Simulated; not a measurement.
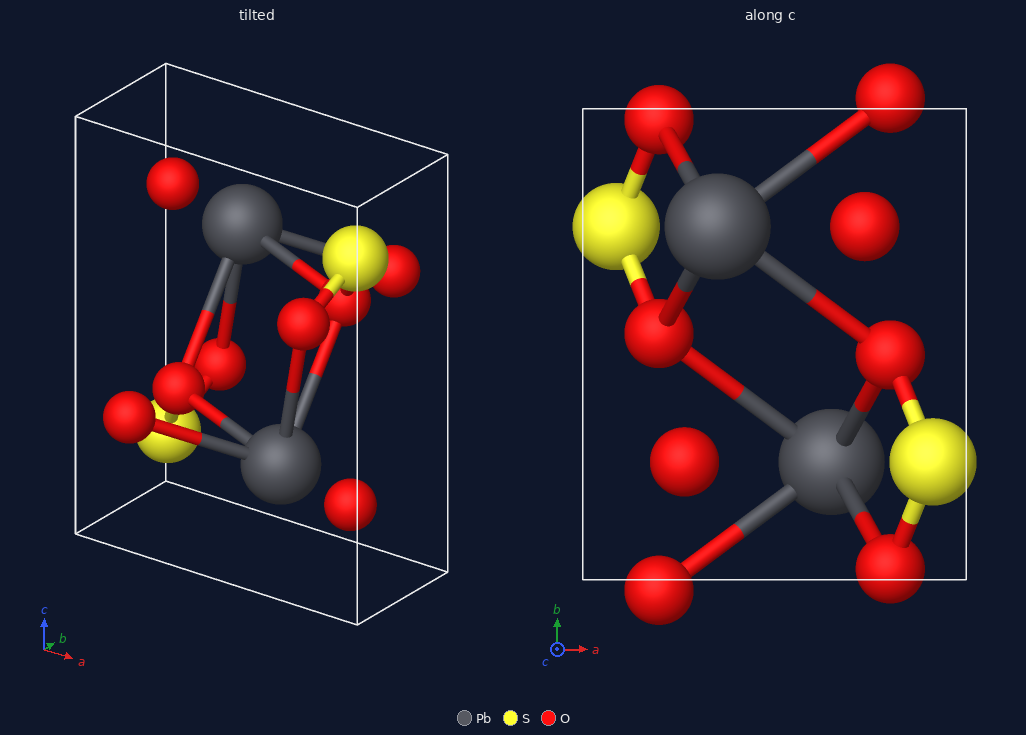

Ball-and-stick drawing of the structure, looking slightly off an axis and along the c axis. Lines trace the edges of the conventional unit cell.

PbSO₃, space group P2_1/m (No. 11), a = 4.489 Å, b = 5.311 Å, c = 6.275 Å, α = 90.00°, β = 105.49°, γ = 90.00°. Starting structure: a structure as deposited in the Crystallography Open Database. Earlier steps of the study, as a rule a relaxation of our own, may have changed the cell and positions, so they can lie some per cent off the listed ones. It went into a calculation with the program.

This one geometry was computed with an electronic-structure code (DFT, plane waves, PAW) at five levels of theory: HSE06, PBE, PBE with spin-orbit coupling, PBE0 and r2SCAN.

Which level gives the highest pressure at this volume, and what does that say about its equilibrium volume?

Answer. Highest: PBE (5.7 GPa) and PBE with spin-orbit coupling (5.6 GPa), which points to the largest equilibrium volume. Lowest, with the smallest volume: HSE06 (0.7 GPa) and PBE0 (0.6 GPa). Levels within 0.5 GPa of each other can't be told apart.

How does the band gap change with the level of theory?

Answer. PBE with spin-orbit coupling: a gap of 2.86 eV, direct; PBE: a gap of 3.39 eV, direct; r2SCAN: a gap of 3.83 eV, direct; HSE06: a gap of 4.52 eV, direct; PBE0: a gap of 5.24 eV, direct.

Collect the results in a table.

Answer.
| level | cutoff (eV) | k-mesh of the run's cell | gap (eV) | pressure (GPa) |
| --- | --- | --- | --- | --- |
| HSE06 | 420 | 4×4×4 | 4.52 | 0.7 |
| PBE | 420 | 6×6×4 | 3.39 | 5.7 |
| PBE with spin-orbit coupling | 420 | 6×6×4 | 2.86 | 5.6 |
| PBE0 | 420 | 4×4×4 | 5.24 | 0.6 |
| r2SCAN | 500 | 6×6×4 | 3.83 | 1.2 |

Gaps are taken on the k-mesh or band path of each run.

Run times: 5 timed runs behind this (inputs of 10 atoms) took 14 to 86 s of wall time each (median 21 s), on 2 threads of AMD EPYC 7R13 (Zen 3), plus one NVIDIA H100 GPU for 3 of the runs. Among them: PBE band structure, 14 s on 2 threads; r2SCAN single point, 21 s on 2 threads; HSE06 single point, 78 s on one NVIDIA H100 GPU, with 2 threads; PBE0 single point, 86 s on one NVIDIA H100 GPU, with 2 threads. This isn't a like-for-like benchmark. The hosts were shared with other jobs. The program was a development build.
